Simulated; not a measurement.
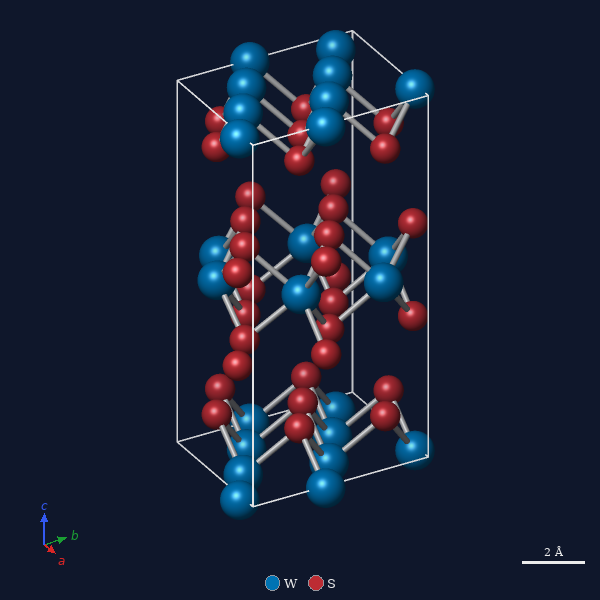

An orthographic ball-and-stick view of the structure, slightly off an axis. Atoms at the boundary of the supercell (the box) are drawn once for each face, edge or corner they touch. The host is WS$_{2}$, in a cell of 42 sites, and the cell carries a charge of -1.

### Spot the defect.

A tungsten vacancy. Around the empty site lie six S at about 2.4 Å.

The calculation: DFT PBE+D3(BJ), scalar-relativistic, plane waves, PAW, with wavefunction cutoff 420 eV, k-point mesh 2×2×2, Gaussian smearing of 0.01 eV, collinear spins.

### Does the calculation give a net moment?

Yes, a net moment of 1.0 μB per cell in this solution, though bands are partly filled on the k-mesh, so it needn't be a moment of the defect.

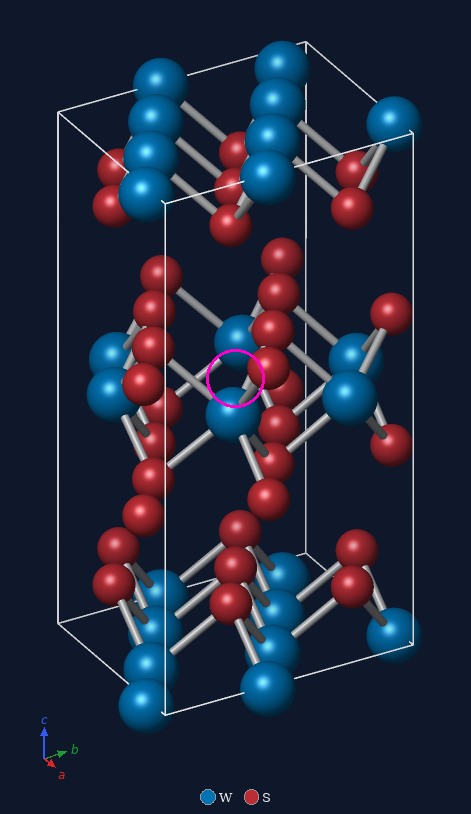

The same cell with a ring at the defect's site.

The atoms were relaxed in the host's cell with the program, DFT PBE+D3(BJ), scalar-relativistic, plane waves, PAW.

Time and hardware: the PBE+D3(BJ) relaxation behind this (41 atoms in its input) took 3.4 min on 4 threads (processor not recorded). Command: `dft run input.yaml --threads 4 --pin off --max-ram 6144MiB --backend cpu --events-out ev --progress --plain --runs-dir out`. The program was a development build.
